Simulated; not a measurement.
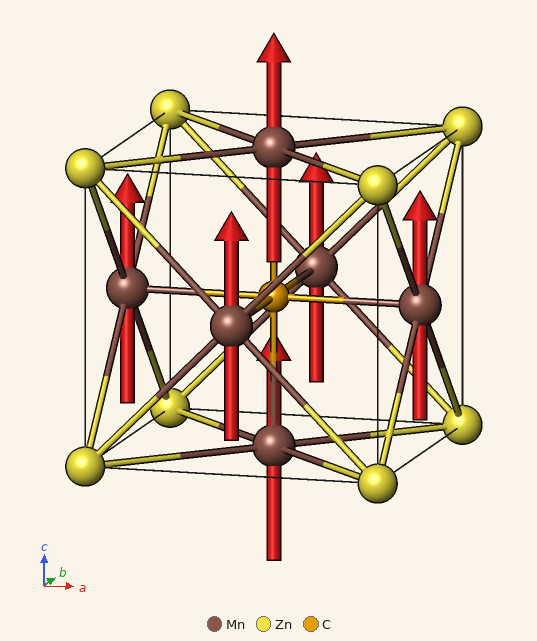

The figure gives a ball-and-stick picture of the atoms, viewed slightly off an axis. The parallelepiped is the simulation cell. Arrows are the site magnetic moments above 0.25 μB (those induced on non-metal atoms are left out); longer means larger, and red and blue are up and down (without spin-orbit coupling the axis itself is arbitrary).

This is the state reached for Mn₃ZnC. Theory: DFT PBE, scalar-relativistic, plane waves, PAW. Numerical settings: plane-wave cutoff 420 eV, a 10×10×10 sampling of the Brillouin zone, Gaussian smearing of 0.1 eV, collinear spins.

Question: Which kind of magnetic order is this?

Answer: Ferromagnetic (within this cell). Site moments: 3 Mn +2.1 μB. The net spin moment of the whole cell is 7.0 μB, including what lies between the atoms and on sites without an arrow.

The model was built from a structure listed in the Materials Project. What is shown is the relaxed result from the program, DFT PBE, scalar-relativistic, plane waves, PAW.

Cost: the PBE cell relaxation behind this (5 atoms in its input) took 78 s of wall time on one thread of Arm Neoverse V2, with a peak memory of 0.51 GiB. The host was shared, so the time is rough. The program was a development build.
